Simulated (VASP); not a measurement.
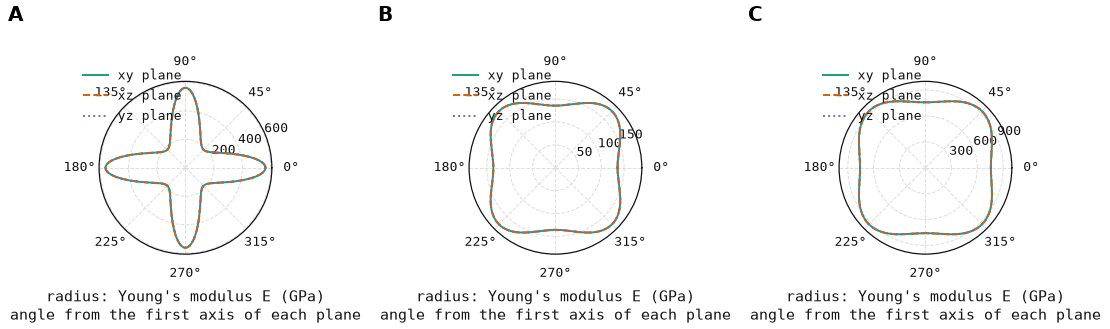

Each panel shows the Young's modulus as a function of direction in the xy, xz and yz planes for one of these solids: BN, F-43m (No. 216), 5.9 Å³/atom; Si, Fd-3m (No. 227), 20.1 Å³/atom; TiO, Pm-3m (No. 221), 9.1 Å³/atom.

How it was computed, with VASP 6.6.1: plane-wave DFT, no spin polarisation; elastic constants in Voigt order on the axes of the given cell. Level: r2SCAN.

**Match the panels to the solids.**

A is TiO (E along x, y, z: 563, 563, 563 GPa); B is Si (E along x, y, z: 136, 136, 136 GPa); C is BN (E along x, y, z: 758, 758, 758 GPa).

Cost: 3 timed runs behind this (r2SCAN elastic-constant) took 15 to 31 min of wall time each, on one MPI rank of Intel Xeon Platinum 8375C (Ice Lake) or Intel Xeon Platinum 8488C (Sapphire Rapids). Shared hosts.
